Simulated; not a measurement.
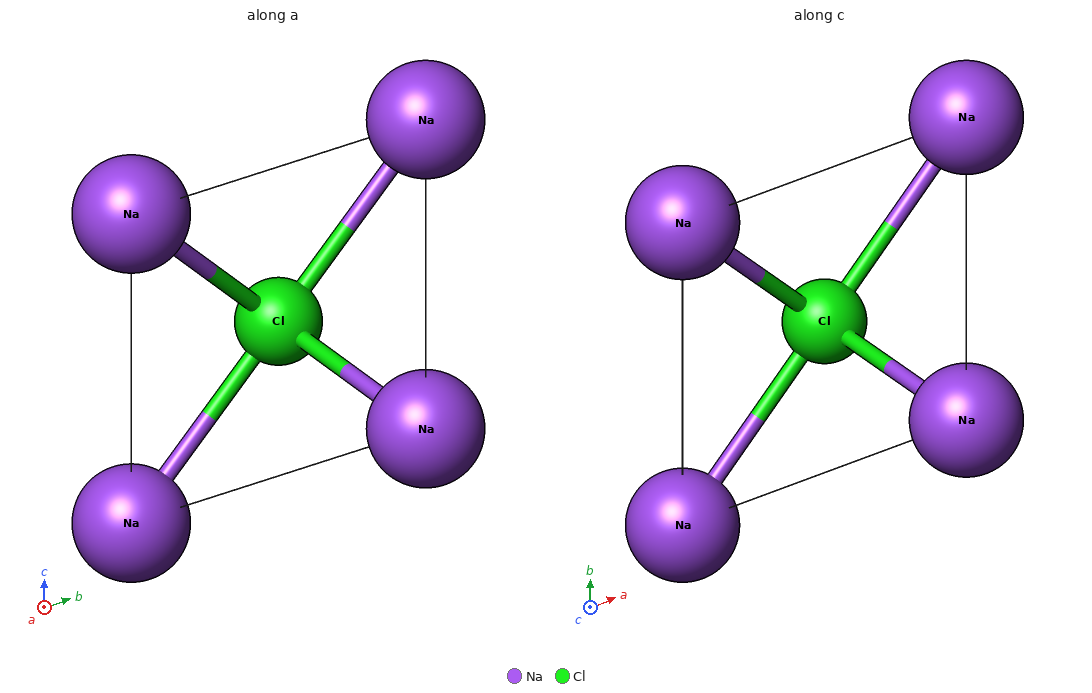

The image is a ball-and-stick drawing of a crystal, viewed along the a axis and along the c axis. The lines enclose the simulation cell; boundary atoms appear with their images.

Input deck:
```yaml
crystal:
  lattice:
    - [0.0, 2.8027319622, 2.8027319622]
    - [2.7166880909, 0.0, 2.8027319622]
    - [2.7166880909, 2.8027319622, 0.0]
  atoms:
    - { symbol: Na, position: [0.0, 0.0, 0.0] }
    - { symbol: Cl, position: [0.5, 0.5, 0.5] }
kpoints:
  mp_grid: { grid: [8, 8, 8] }
  band_path:
    path:
      - [0.0, 0.0, 0.0]
      - [0.5, 0.0, 0.5]
      - [0.625, 0.25, 0.625]
      - [0.375, 0.375, 0.75]
      - [0.5, 0.5, 0.5]
      - [0.5, 0.25, 0.75]
    npoints: 1
hamiltonian:
  xc: r2scan
scf:
  occupations: { method: fixed }
  n_extra_bands: 4
output:
  forces: true
  stress: true
  eigenvalues: true
```
Run as:
```sh
dft run input.yaml --threads 4 --pin off --max-ram 5529MiB --backend cpu --events-out ev --progress --plain --runs-dir out
```

All computed values are from DFT, r2SCAN, plane waves, PAW. Settings: a cutoff energy of 500 eV, an 8×8×8 grid in reciprocal space, no spin polarisation.

How large a gap does the method give, if there is one?

Answer. An insulator at this level, with a gap of 6.10 eV, direct.

Give the pressure and its sign.

Answer. The computed pressure is 1.0 GPa (compressed: it would expand). The stress isn't hydrostatic: its largest component is 2.3 GPa in size.

The cell started as a structure based on an entry of the Crystallography Open Database. The cell was then strained or its atoms displaced on purpose. It went into a calculation with the program.

Run time: the r2SCAN single point behind this (2 atoms in its input) needed 2.4 s (wall time) on 4 threads of Intel Xeon Platinum 8259CL (Skylake/Cascade Lake), with a peak memory of 0.51 GiB. The host was shared, and the program was a development build.
